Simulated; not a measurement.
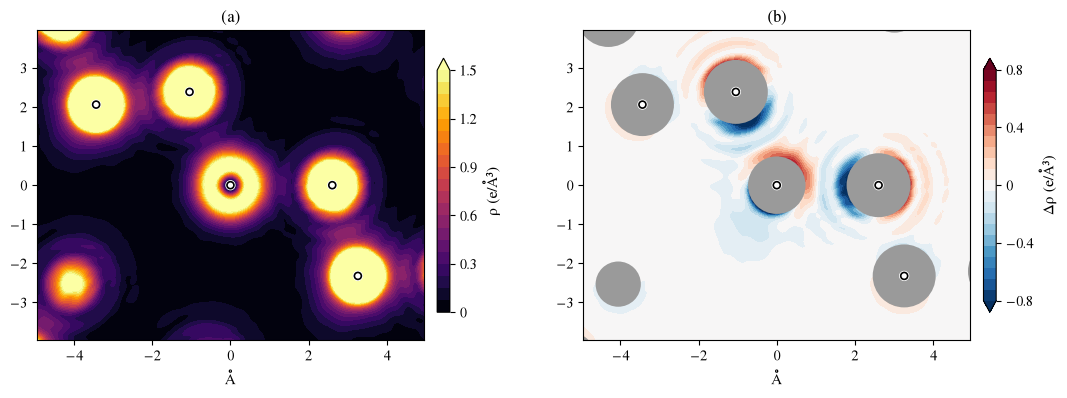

A point defect in GaAs, in a 48-site supercell (relaxed): (a) valence pseudo-density and (b) its difference from the perfect crystal, on a plane through the defect site (centre) and two of its neighbours; periodic copies of the defect may show near the edges. Circles mark nuclei; grey discs cover the cores in (b).

Host space group P6_3mc; k mesh 2×2×2, Gaussian smearing of 0.05 eV; spin-polarised. The host cell comes from a database of computed structures, not from a measurement. The defect started at one place with small seeded moments; other sites and spin states weren't tried.

Theory: DFT PBE, scalar-relativistic, plane waves, PAW.

**Which defect is it: Cl on an arsenic site, interstitial H or an arsenic vacancy?**

Cl on an arsenic site: the site holds an atom whose density differs from that of its host twins. Counted by group (filled d shells left out), the cell holds 2 valence electrons more than the perfect one, and a moment of 0.3 μB.

Cost: 3 timed runs behind this (inputs of 48 atoms) took 54 s to 22 min of wall time each, on 8 threads of Arm Neoverse N1. Launch command: `dft run input.yaml --threads 8 --pin off --max-ram 16384MiB --backend cpu --events-out ev --progress --plain --runs-dir out`. The machines were shared with other jobs. The program was a development build.
